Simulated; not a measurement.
**LaCoO3: band-structure calculation (part 2 of 2)**

The same run, continued: LaCoO3 (C2/c, 10 atoms in the cell); DFT PBE+U, scalar-relativistic, plane waves, PAW, Ueff = 3.3 eV on Co d, spin-polarised; cutoff 420 eV, 4×4×4 k-mesh, Gaussian smearing of 0.05 eV, collinear spins. The structure derives from an entry of the Crystallography Open Database.

Geometry of the input (Å; fractional positions):
```
2.7666  1.5973  4.3991
-2.8659  1.5865  4.4655
-0.0590  -3.2752  4.4655
La 0.2500  0.2496  0.2504
La 0.7500  0.7504  0.7496
Co 0.0000  0.0000  0.0000
Co 0.5000  0.5000  0.5000
O  0.1874  0.3261  0.7492
O  0.7500  0.1741  0.3259
O  0.3126  0.7508  0.1739
O  0.8126  0.6739  0.2508
O  0.2500  0.8259  0.6741
O  0.6874  0.2492  0.8261
```

**What the program printed, continued**
```
  k-point 1 ↑: bands = ["-86.2945", "-82.6575", "-50.3714", "-49.1501", "-48.9225", "-46.2815", "-45.8220", "-45.7185", "-19.0108", "-18.8957", "-6.3079", "-5.9471", "-5.6044", "-5.4788", "-5.2697", "-5.0582", "-2.9277", "-2.7295", "-2.2985", "-2.2290", "-2.1271", "-2.0988", "5.3217", "5.4620", "5.5681", "5.7849", "5.9370", "6.8735", "7.1880", "7.7893", "7.9118", "8.1721", "8.5680", "8.9499", "9.2413", "9.5586", "9.7549", "9.9755", "10.0180", "10.1434", "10.3461", "10.5973", "10.6749", "10.7330", "11.2580", "11.3174", "12.9739", "12.9999", "14.0803", "14.6027", "15.6621", "15.7071", "15.7471", "15.7764", "15.8132", "15.9063", "15.9176", "15.9411", "16.0002", "16.0466", "16.0751", "16.0846", "16.1695", "16.2329", "16.7348", "17.1455", "17.4288", "17.6990", "17.8245", "18.0078", "18.5663", "18.8618", "19.1612", "19.4920", "19.5199", "22.5972", "23.2884", "23.8528", "25.2798", "25.5762", "25.8377", "26.3360", "26.6693"]
  k-point 2 ↑: bands = ["-86.2945", "-82.6575", "-50.3714", "-49.1501", "-48.9225", "-46.2815", "-45.8220", "-45.7185", "-18.9517", "-18.9507", "-6.3095", "-6.3037", "-5.6630", "-5.5076", "-5.1674", "-5.0823", "-2.7609", "-2.7540", "-2.1841", "-2.0916", "-1.8887", "-1.8761", "5.3389", "5.4096", "5.5258", "5.8533", "6.4090", "6.4186", "6.9619", "7.5782", "7.8608", "8.0650", "8.2275", "8.7595", "9.0225", "9.1677", "9.6098", "9.7786", "9.9933", "10.1750", "10.3441", "10.5359", "10.6181", "10.7499", "11.5328", "11.6284", "12.8726", "12.9658", "13.8023", "14.3732", "15.7063", "15.7363", "15.7487", "15.7678", "15.8402", "15.8900", "15.9252", "15.9457", "15.9540", "15.9685", "16.0337", "16.0502", "16.1925", "16.2295", "17.4033", "17.5718", "17.7570", "17.8783", "18.4480", "18.4697", "18.8857", "18.9386", "19.4752", "19.5610", "20.9773", "21.2829", "23.2783", "23.6066", "25.1056", "25.1870", "26.2338", "26.2343", "26.5532"]
  k-point 35 ↓: bands = ["-86.2945", "-82.6575", "-50.3715", "-49.1501", "-48.9226", "-46.2815", "-45.8220", "-45.7185", "-18.9508", "-18.9503", "-6.0568", "-6.0229", "-5.6693", "-5.6347", "-5.5757", "-5.5165", "-2.2733", "-2.2474", "-2.2358", "-2.2150", "-2.0416", "-2.0296", "5.3068", "5.4712", "5.5602", "5.8130", "6.5597", "6.6689", "7.0376", "7.5035", "7.8475", "7.9553", "8.7431", "8.7958", "9.3077", "9.3449", "9.5086", "9.8297", "9.8811", "9.9705", "10.0020", "10.0575", "10.2659", "10.6849", "11.1791", "11.4200", "12.9780", "13.0277", "13.6505", "14.2682", "15.8204", "15.8413", "15.8433", "15.8498", "15.8578", "15.8644", "15.9448", "15.9522", "15.9836", "15.9879", "16.0058", "16.0074", "16.1613", "16.1626", "17.6552", "17.7067", "17.8706", "17.9039", "18.3835", "18.4170", "18.9808", "19.0113", "19.1615", "19.1800", "20.9265", "21.0654", "23.4954", "23.9126", "25.8204", "25.8971", "25.9976", "26.1147", "26.4594"]
Occupation matrices written to [file]
--- Löwdin populations: 10 sites ---
  site symbol       q [e]    m [muB]
     0     La     10.1284     0.0000
     1     La     10.1284     0.0000
     2     Co     15.4899     2.8535
     3     Co     15.4899    -2.8535
     4      O      6.7366    -0.0846
     5      O      6.7322     0.0000
     6      O      6.7366     0.0846
     7      O      6.7366    -0.0846
     8      O      6.7322     0.0000
     9      O      6.7366     0.0846
  spilling = 0.003832 (of n_electrons = 92.000000)
--- Occupation matrices: 4 shells (run DFT+U table (all-electron-ortho-atomic); ε = 2.15e-4) ---
  La0 f_4F: site group C1 (1)
  La0 f_4F up     Tr n = 0.1283  λ = 0.011 0.011 0.013 0.016 0.023 0.025 0.029  [2× z(x2-y2) 0.37 A(1.00) | z3 0.40 A(1.00) | y(3x2-y2) 0.91 A(1.00) | yz2 0.58 A(1.00) | xz2 0.56 A(1.00) | x(x2-3y2) 0.99 A(1.00)]
  La0 f_4F dn     Tr n = 0.1283  λ = 0.011 0.011 0.013 0.016 0.023 0.025 0.029  [2× z(x2-y2) 0.38 A(1.00) | z3 0.40 A(1.00) | y(3x2-y2) 0.91 A(1.00) | yz2 0.70 A(1.00) | xz2 0.67 A(1.00) | x(x2-3y2) 0.99 A(1.00)]
  La1 f_4F: site group C1 (1)
  La1 f_4F up     Tr n = 0.1283  λ = 0.011 0.011 0.013 0.016 0.023 0.025 0.029  [2× z(x2-y2) 0.37 A(1.00) | z3 0.40 A(1.00) | y(3x2-y2) 0.91 A(1.00) | yz2 0.58 A(1.00) | xz2 0.56 A(1.00) | x(x2-3y2) 0.99 A(1.00)]
  La1 f_4F dn     Tr n = 0.1283  λ = 0.011 0.011 0.013 0.016 0.023 0.025 0.029  [2× z(x2-y2) 0.38 A(1.00) | z3 0.40 A(1.00) | y(3x2-y2) 0.91 A(1.00) | yz2 0.70 A(1.00) | xz2 0.67 A(1.00) | x(x2-3y2) 0.99 A(1.00)]
  Co2 d_3D: site group Ci (-1)
  Co2 d_3D up     Tr n = 4.9444  λ = 0.975 0.981 0.994 0.997 0.997  [xz 0.43 (Eg 1.00) Ag(1.00) | yz 0.51 (Eg 1.00) Ag(1.00) | z2 0.69 (T2g 1.00) Ag(1.00) | xy 0.62 (T2g 1.00) Ag(1.00) | x2-y2 0.43 (T2g 0.99) Ag(1.00)]
  Co2 d_3D dn     Tr n = 2.0530  λ = 0.145 0.152 0.314 0.450 0.992  [xy 0.37 (T2g 0.98) Ag(1.00) | yz 0.43 (T2g 0.96) Ag(1.00) | yz 0.44 (Eg 0.95) Ag(1.00) | xz 0.53 (Eg 0.98) Ag(1.00) | z2 0.66 (T2g 1.00) Ag(1.00)]
  Co3 d_3D: site group Ci (-1)
  Co3 d_3D up     Tr n = 2.0530  λ = 0.145 0.152 0.314 0.450 0.992  [x2-y2 0.40 (T2g 0.98) Ag(1.00) | xy 0.38 (T2g 0.96) Ag(1.00) | xz 0.43 (Eg 0.95) Ag(1.00) | yz 0.50 (Eg 0.98) Ag(1.00) | z2 0.66 (T2g 1.00) Ag(1.00)]
  Co3 d_3D dn     Tr n = 4.9444  λ = 0.975 0.981 0.994 0.997 0.997  [yz 0.60 (Eg 1.00) Ag(1.00) | xz 0.67 (Eg 1.00) Ag(1.00) | z2 0.69 (T2g 1.00) Ag(1.00) | x2-y2 0.40 (T2g 1.00) Ag(1.00) | xy 0.35 (T2g 0.99) Ag(1.00)]
  Tr n, λ and their labels are of the run-group-symmetrised matrices; stabiliser: 2 of 4 elements of G0×{1,Θ} (closed), max defect 1.0e-15 at τ = 4.6e-5
```

**File populations.tsv**
```
# site	symbol	l	j	q_up	q_dn
# orbitals = lowdin
# n_electrons = 92.000000
# spilling = 0.003832
# projection_atom_La: [Kr 4d10] 4f0 5s2 5p6 5d1 6s2
# projection_atom_Co: [Ne] 3s2 3p6 3d7 4s2
# projection_atom_O: [He] 2s2 2p4
0	La	0_5S	-	0.969647	0.969647
0	La	0_6S	-	0.177881	0.177881
0	La	1_5P	-	2.976194	2.976194
0	La	2_5D	-	0.798309	0.798308
0	La	3_4F	-	0.142183	0.142182
1	La	0_5S	-	0.969647	0.969647
1	La	0_6S	-	0.177881	0.177881
1	La	1_5P	-	2.976194	2.976194
1	La	2_5D	-	0.798309	0.798308
1	La	3_4F	-	0.142183	0.142182
2	Co	0_3S	-	0.990583	0.991244
2	Co	0_4S	-	0.233769	0.230126
2	Co	1_3P	-	2.997551	2.998080
2	Co	2_3D	-	4.949822	2.098755
3	Co	0_3S	-	0.991244	0.990584
3	Co	0_4S	-	0.230127	0.233769
3	Co	1_3P	-	2.998080	2.997551
3	Co	2_3D	-	2.098759	4.949827
4	O	0_2S	-	0.890030	0.890758
4	O	1_2P	-	2.435976	2.519830
5	O	0_2S	-	0.886851	0.886850
5	O	1_2P	-	2.479244	2.479242
6	O	0_2S	-	0.890758	0.890028
6	O	1_2P	-	2.519824	2.435977
7	O	0_2S	-	0.890030	0.890758
7	O	1_2P	-	2.435976	2.519830
8	O	0_2S	-	0.886851	0.886850
8	O	1_2P	-	2.479244	2.479242
9	O	0_2S	-	0.890758	0.890028
9	O	1_2P	-	2.519824	2.435977
```

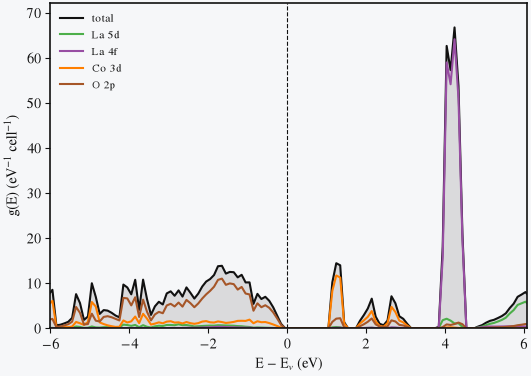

*Density of states (projected on Löwdin-orthogonalised atomic shells), with energies from the valence-band top.*

There is a gap of 1.10 eV on the k-point mesh.

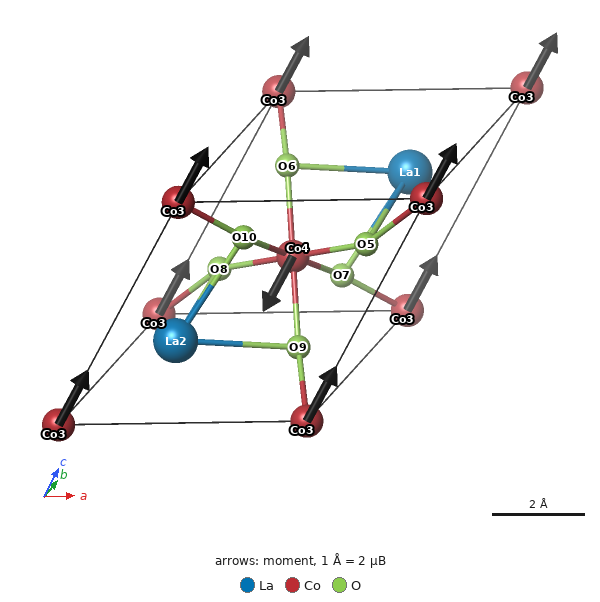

*Magnetic moments of the sites as black arrows (ball-and-stick view of the reduced cell, seen at an oblique angle; atoms are numbered from 1 in the order of the input); small moments hardly show. The run is collinear, so the axis drawn is arbitrary.*

Site moments: Co3 (2.78 μB); Co4 (−2.78 μB); O5, O8 (−0.06 μB); O7, O10 (0.06 μB). They are counted near the atoms and needn't add up to the moment of the cell.

**Key numbers**

```json
{"quantity": "outcome", "value": "converged"}
{"quantity": "space group (tolerance 0.01 Å)", "value": "C2/c (15)"}
{"quantity": "electrons treated", "value": "92"}
{"quantity": "free energy", "value": "−26160.8486 eV"}
{"quantity": "Fermi energy", "value": "12.277 eV"}
{"quantity": "gap on the k-point mesh", "value": "1.10 eV"}
{"quantity": "gap on the band path", "value": "1.10 eV"}
{"quantity": "net moment of the cell", "value": "0.00 μB"}
{"quantity": "integrated absolute moment", "value": "6.51 μB"}
{"quantity": "pressure", "value": "0.00 GPa"}
{"quantity": "largest force (length of the vector)", "value": "0.002 eV/Å"}
{"quantity": "wall time", "value": "55 s (CPU time 3.6 min)"}
{"quantity": "peak memory", "value": "1.8 GiB"}
```

**Notes**

The program warns: the state was not tested for a lower one. Gaps of Fe, Co and Ni magnets come out somewhat low on these PAW datasets.

Hardware: 4 threads of Arm Neoverse V1. The host was shared, and the program was a development build.
